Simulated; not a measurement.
**A series of single points on MgPd**

System: MgPd (P4/mmm, 2 atoms in the cell).
Method: DFT r2SCAN, scalar-relativistic, plane waves, PAW, no spin polarisation.

The 5 runs differ only in the geometry, by a strain of the cell at fixed fractional positions. Against run 3, the strain is εxx = η and εyy = η. The structure derives from an entry of the Crystallography Open Database.

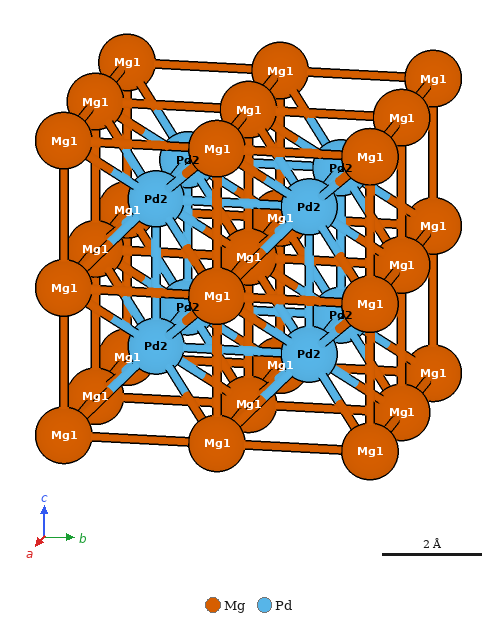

Figure 1. The structure of run 3 (ball-and-stick view of the cell of the calculation, repeated 2 × 2 × 2, seen slightly off an axis; atoms are numbered from 1 in the order of the input). An atom can appear more than once, as a periodic image.

### Input of run 3
```yaml
crystal:
  lattice:
    - [3.16, 0.0, 0.0]
    - [0.0, 3.16, 0.0]
    - [0.0, 0.0, 3.081]
  atoms:
    - { symbol: Mg, position: [0.0, 0.0, 0.0] }
    - { symbol: Pd, position: [0.5, 0.5, 0.5] }
basis:
  ecutwfc: 500
kpoints:
  mp_grid: { grid: [16, 16, 16] }
hamiltonian:
  xc: r2scan
scf:
  occupations: { method: gaussian, width: 0.15 }
output:
  forces: true
  stress: true
  eigenvalues: true
```

Command:
```bash
dft run input.yaml --threads 1 --pin off --max-ram 2560MiB --backend cpu --events-out ev --progress --plain --runs-dir out
```

Lattice vectors (Å) and fractional positions of run 3:
```
   3.160000    0.000000    0.000000
   0.000000    3.160000    0.000000
   0.000000    0.000000    3.081000
Mg  0.000000  0.000000  0.000000
Pd  0.500000  0.500000  0.500000
```

Run 4 differs from it as follows:
```diff
-    - [3.16, 0.0, 0.0]
-    - [0.0, 3.16, 0.0]
+    - [3.239, 0.0, 0.0]
+    - [0.0, 3.239, 0.0]
```

### Results, with one run withheld

| run | strain parameter η (%) | free energy per atom, from the lowest run given (meV) | pressure (GPa) |
| --- | --- | --- | --- |
| 1 | −5.0000 | 82.41 | 16.80 |
| 2 | −2.5000 | 24.70 | 8.58 |
| 3 | 0.0000 | 0.00 | 2.18 |
| 4 | 2.5000 | ? | ? |
| 5 | 5.0000 | 27.61 | −6.64 |

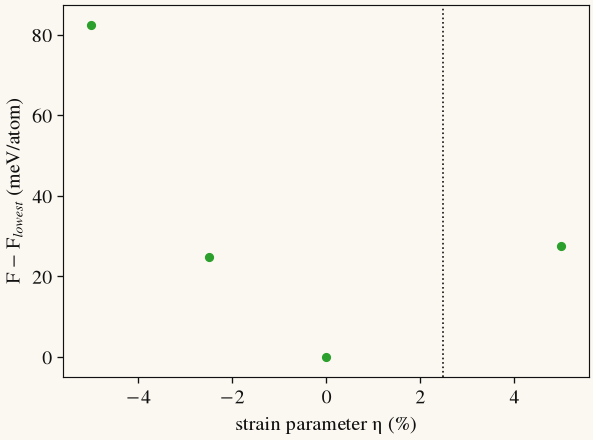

Figure 2. Free energy per atom of the runs given; the dotted line marks run 4.

Estimate the energy of run 4 from the others.

A quadratic polynomial in the coordinate, fitted to the 4 runs given, misses them by at most 1.60 meV per atom. With x = η + 0.6250, it reads F = 3.049 − 8.2005 x + 2.2404 x² (meV per atom). At run 4 it gives −0.70 meV per atom, and the run itself gives 2.37. The fit has its minimum at η = 1.2051 %. The fit misses that run by 3.07 meV per atom.

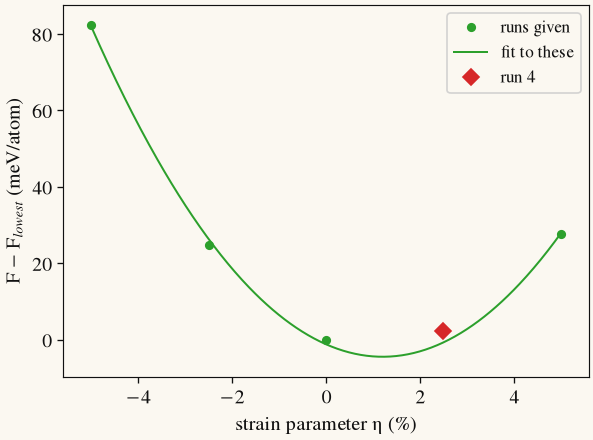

Figure 3. The fit and the withheld run.

### Output, shortened to warnings, some set-up lines, iterations and results (run 4)
```
Basis set: ecut = 500 eV, 799 PW (Γ), exchange–correlation on 96×96×96 points (64 copies of the dense FFT grid, shifted against one another)
Symmetry: 16 space group operations
k-points: 405 of 4096
Initial density: superposition of atomic densities (neutral atoms: chi_scale 0, normalization atom), corrected by the library's trained network
[...]
SCF iter   1: F=—  HF=-8913.561800 eV  |F-HF|=—  |Δ(HF+E_count)|=         —  Δρ=1.17e-2  dr2=2.97e-2  dr2_τ=8.99e-3  ethr=1.77e-3  ⟨swp⟩=5.0  Hψ=32958  notcnv=0
SCF iter   2: F=—  HF=-8913.589155 eV  |F-HF|=—  |Δ(HF+E_count)|=   2.74e-2  Δρ=5.86e-3  dr2=5.69e-3  dr2_τ=4.81e-4  ethr=1.06e-4  ⟨swp⟩=2.6  Hψ=15963  notcnv=0  defer=35
SCF iter   3: F=—  HF=-8913.588532 eV  |F-HF|=—  |Δ(HF+E_count)|=   6.23e-4  Δρ=2.12e-3  dr2=1.88e-3  dr2_τ=1.28e-4  ethr=2.03e-5  ⟨swp⟩=2.0  Hψ=11936  notcnv=0  defer=35
SCF iter   4: F=—  HF=-8913.588347 eV  |F-HF|=—  |Δ(HF+E_count)|=   1.85e-4  Δρ=1.25e-3  dr2=6.25e-4  dr2_τ=4.73e-5  ethr=6.72e-6  ⟨swp⟩=2.0  Hψ=9608  notcnv=0  defer=35
SCF iter   5: F=—  HF=-8913.588253 eV  |F-HF|=—  |Δ(HF+E_count)|=   9.40e-5  Δρ=4.72e-4  dr2=8.37e-5  dr2_τ=1.01e-6  ethr=2.23e-6  ⟨swp⟩=1.1  Hψ=7323  notcnv=0  defer=35
SCF iter   6: F=—  HF=-8913.588249 eV  |F-HF|=—  |Δ(HF+E_count)|=   3.96e-6  Δρ=8.32e-5  dr2=2.48e-6  dr2_τ=2.67e-8  ethr=2.99e-7  ⟨swp⟩=2.2  Hψ=8451  notcnv=0  defer=35
SCF iter   7: F=-8913.588249 eV  HF=-8913.588249 eV  |F-HF|=4.69e-9  |Δ(HF+E_count)|=   7.56e-8  Δρ=7.50e-6  dr2=1.30e-8  dr2_τ=2.02e-9  ethr=3.57e-10  ⟨swp⟩=3.7  Hψ=30356  …
SCF 1 converged in 7 iterations: F = -8913.588249 eV  dr2 = 1.30e-8
SCF converged after 7 iterations
Free energy (F): -8913.588249 eV
Harris-Foulkes:  -8913.588249 eV  (|F-HF|=4.69e-9)
Internal energy: -8913.580034 eV  (E = F + TS)
E sigma→0 (E₀):  -8913.584142 eV
Entropy (-TS):   -0.008215 eV (-4.107 meV/atom)
Fermi energy:    13.188296 eV
--- Per-component energies (eV) ---
  E_band       = -569.135749
  E_kinetic    = 592.421686
  E_local      = -3551.704310  (includes V_loc(G=0)·N_el)
  E_nonlocal   = 312.516782
  E_hartree    = 1361.073229
  E_xc         = -188.098031
  E_vxc        = -274.130866  (∫ρ·V_xc dr)
  E_paw        = -4068.236059  (= ΣΔE_a)
  E_vpaw       = -390.994545  (= ΣTr[D̂ρ^β])
  E_aug_tail   = 0.000108  (compensation charges beyond the density's cutoff)
  E_vtau       = 20.602954  (kinetic-family band-sum trace: ∫τ·v_τ [+ j·A + Jᵃ·Aᵃ] dr)
  E_ewald      = -3371.075143
  E_core_change = -0.478295  (= ΣΔE_core)
  E_smearing   = -0.008215  (= −TS)
  E_closure    = 0.000000  (closes the sum)
  Σ components = -8913.588249   (vs F -8913.588249, Δ=0.00e0)
--- Forces (eV/Å), atoms counted from 1 ---
  atom   1  Mg    -0.00000000    -0.00000000     0.00000000
  atom   2  Pd     0.00000000     0.00000000     0.00000000
  max |Σ_I F_I| component: 1.24e-29 eV/Å
--- Stress (GPa, compression-positive) ---
       -2.907695       0.000000       0.000000
        0.000000      -2.907695       0.000000
        0.000000       0.000000      -2.622245
  P = ⅓ Tr σ = -2.8125 GPa (-28.125 kbar)
```

Timing: 5 timed runs behind this (r2SCAN single point; inputs of 2 atoms) took 7.1 to 31 s of wall time each (median 23 s), on one thread of virtual AMD Turin (Zen 5). The hosts were shared, and the program was a development build.
